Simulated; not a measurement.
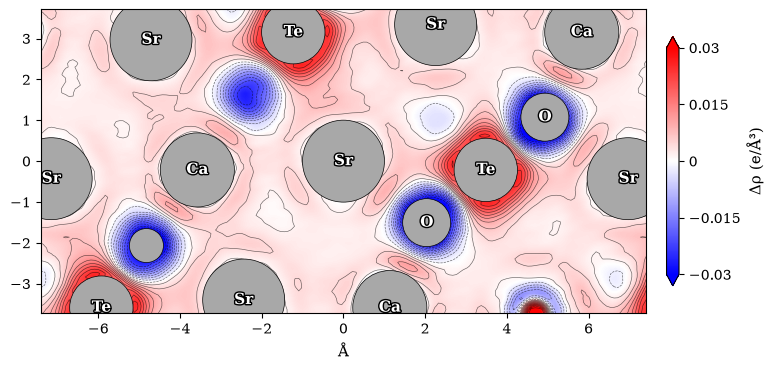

Sr$_{2}$CaTeO$_{6}$. Difference of the valence pseudo-densities of two functionals at the same geometry, on the (111) plane of the calculation cell: PBEsol less r2SCAN.

Space group P2₁/c.

Both computed with an electronic-structure code (plane waves, PAW), on the same k-point mesh. Grey discs cover the atomic cores.

> Where does the change of functional move the electrons?

Against r2SCAN, PBEsol gives more density around Ca (+0.007 e/Å³ on average at 1.2 Å from the nucleus), more density around Te (+0.011 e/Å³ on average at 1.0 Å from the nucleus), less density around O (−0.017 e/Å³ on average at 0.7 Å from the nucleus) and a change of +0.011 e/Å³ at the midpoint of Ca–O and +0.009 e/Å³ at the midpoint of Sr–O.

Timing: of two timed runs behind this (inputs of 20 atoms), the shorter needed 94 s of wall time and the longer 2.8 min, on 8 threads of AMD EPYC (Zen 3) or Arm Neoverse V1. The hosts were shared with other jobs. The program was a development build.
